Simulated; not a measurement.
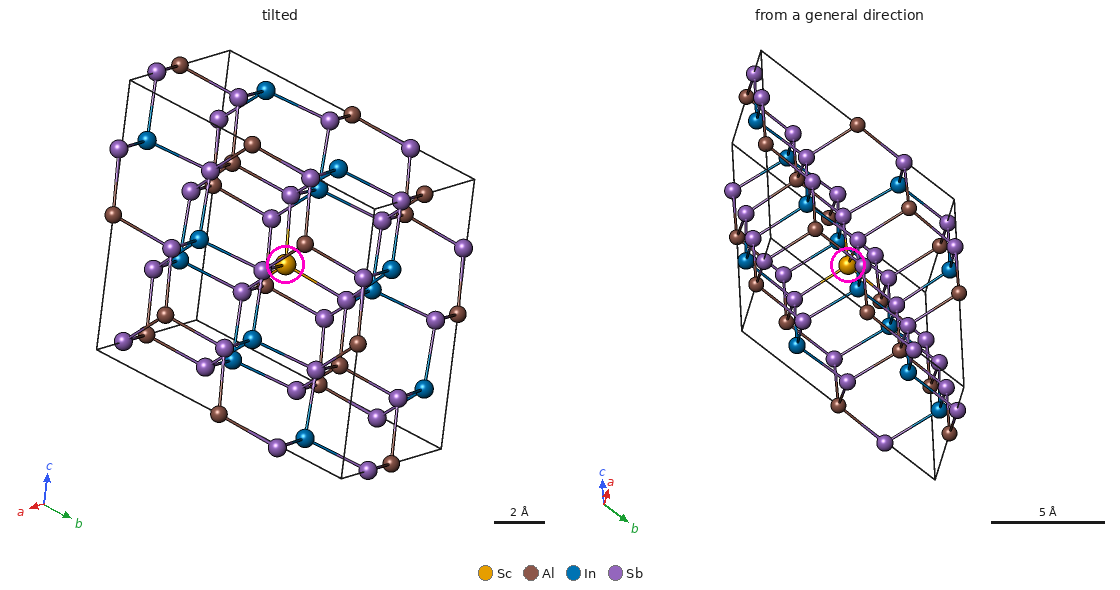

The crystal in a ball-and-stick representation, seen slightly off an axis and from a general direction. The supercell is drawn as a box. The host is AlInSb2, in a cell of 32 sites, and the cell is neutral. A ring marks the defect's site.

What imperfection does the supercell contain?

Answer. Scandium on an aluminium site (a substitutional impurity). It is bonded to four Sb in a tetrahedral arrangement at about 2.8 Å.

The atoms were relaxed in the host's cell with DFT PBE, scalar-relativistic, plane waves, PAW.

Cost: a run of the PBE relaxation behind this took 2.2 min of wall time on 4 threads of Intel Xeon Platinum 8488C (Sapphire Rapids). Shared machine; development build.
